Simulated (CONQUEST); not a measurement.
## Al$_{2}$Ru: 7 runs along one coordinate

System: Al$_{2}$Ru (I4/mmm, 6 atoms in the cell).
Method: Kohn-Sham DFT of a periodic cell, PBE, PseudoDojo NC PBE, no spin polarisation (CONQUEST 1.3).

The 7 runs differ only in the geometry, by an even scaling of the cell at fixed fractional positions. The structure derives from a Materials Project entry.

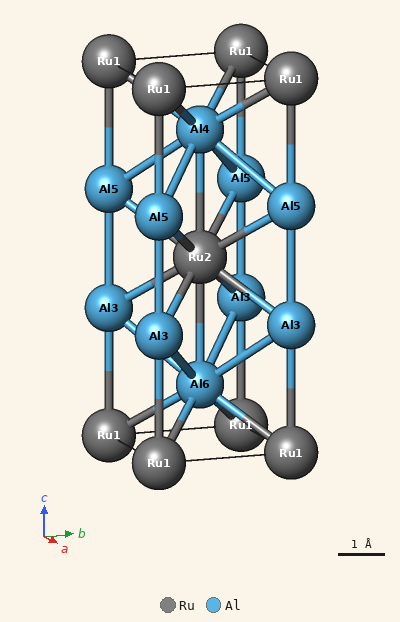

Figure 1. The structure of run 4 (ball-and-stick view of the cell of the calculation, seen slightly off an axis; atoms are numbered from 1 in the order of the input).

**Input of run 4**
```
IO.Title Al2Ru
IO.Coordinates coords.dat
IO.FractionalAtomicCoords T
IO.Iprint 2
IO.Iprint_init 1
General.NumberOfSpecies 2
General.PseudopotentialType hamann
AtomMove.TypeOfRun static
AtomMove.FullStress T
Grid.PointsAlongX 32
Grid.PointsAlongY 32
Grid.PointsAlongZ 80
DM.SolutionMethod diagon
Diag.MPMesh T
Diag.GammaCentred T
Diag.MPMeshX 9
Diag.MPMeshY 9
Diag.MPMeshZ 3
Diag.kT 0.00183747
minE.SCTolerance 1e-6
SC.MaxIters 100
IO.AtomChargeOutput T
%block ChemicalSpeciesLabel
1 101.070 Ru
2 26.980 Al
%endblock
```

Command:
```bash
OMP_NUM_THREADS=1 Conquest
```

Lattice vectors (Å) and fractional positions of run 4:
```
   3.120843    0.000000    0.000000
   0.000000    3.120843    0.000000
   0.000000    0.000000    8.443611
Ru  0.000000  0.000000  0.000000
Ru  0.500000  0.500000  0.500000
Al  0.000000  0.000000  0.340798
Al  0.500000  0.500000  0.840798
Al  0.000000  0.000000  0.659202
Al  0.500000  0.500000  0.159202
```

Run 5 has the same physical settings and fractional positions; its lattice vectors (Å) are:
```
   3.141512    0.000000    0.000000
   0.000000    3.141512    0.000000
   0.000000    0.000000    8.499531
```

**Results, with one run withheld**

```tsv
run	volume per atom (Å³)	free energy per atom, from the lowest run given (meV)	pressure (GPa)
1	12.884	60.60	17.62
2	13.158	34.54	12.95
3	13.432	16.12	8.59
4	13.706	4.80	4.59
5	13.980	?	?
6	14.255	0.00	−1.80
7	14.529	5.87	−4.78
```

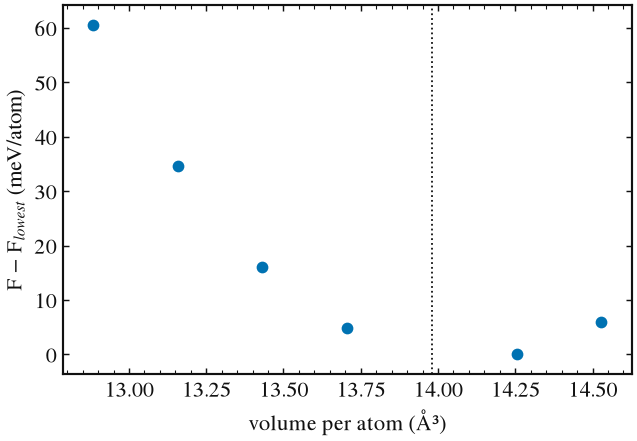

Figure 2. Free energy per atom of the runs given; the dotted line marks run 5.

What should run 5 give?

A cubic polynomial in V^(−2/3) (the Birch–Murnaghan form), fitted to the 6 runs given, misses them by at most 0.10 meV per atom. With x = V^(−2/3) − 0.17517 Å⁻², it reads F = 6.8697 + 4159.7 x + 5.548e+05 x² − 1.9459e+05 x³ (meV per atom). At run 5 it gives −0.48 meV per atom, and the run itself gives −0.05. The slope of the fit gives a pressure −dF/dV of 1.30 GPa there, and the run prints 1.50 GPa. The two needn't agree exactly: the fit is approximate, and the printed stress carries an error of its own. The fit has its minimum at 14.089 Å³ per atom, where V d²F/dV² gives 165 GPa. Cell shape and fractional positions are held, so this is the stiffness under even scaling; the relaxed bulk modulus wasn't computed.

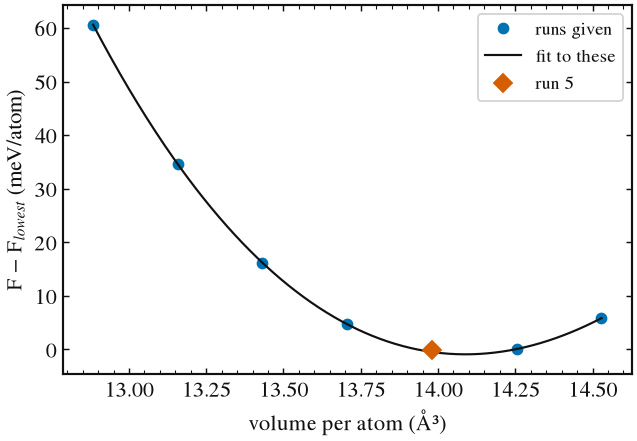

Figure 3. The fit and the withheld run.

**Some lines of the output (run 5)**
```
[...]
          DFT Total Energy                 :      -211.479773396578423 Ha
          Free Energy (E-TS)               :      -211.539747695040518 Ha
          DFT Total Energy                 :      -211.539306188514217 Ha
          Free Energy (E-TS)               :      -211.539696612700766 Ha
          DFT Total Energy                 :      -211.539317738342561 Ha
          Free Energy (E-TS)               :      -211.539638247097770 Ha
          DFT Total Energy                 :      -211.539464997986954 Ha
          Free Energy (E-TS)               :      -211.539637760470754 Ha
          DFT Total Energy                 :      -211.539467994323786 Ha
          Free Energy (E-TS)               :      -211.539638151279036 Ha
          DFT Total Energy                 :      -211.539468426671561 Ha
      | Free Energy as E-TS      =      -211.539638151279036 Ha
      |* DFT total energy        =      -211.539468426671561 Ha
    force: Average pressure:      1.50373019 GPa
```

Notes: With a small basis of atomic orbitals these values can differ much from converged plane-wave results.

Run times: 7 timed runs behind this (PBE equation of state) needed 83 s to 1.8 min of wall time each (median 98 s), on one thread of AMD EPYC 9R45 (Zen 5). The hosts were shared with other jobs.
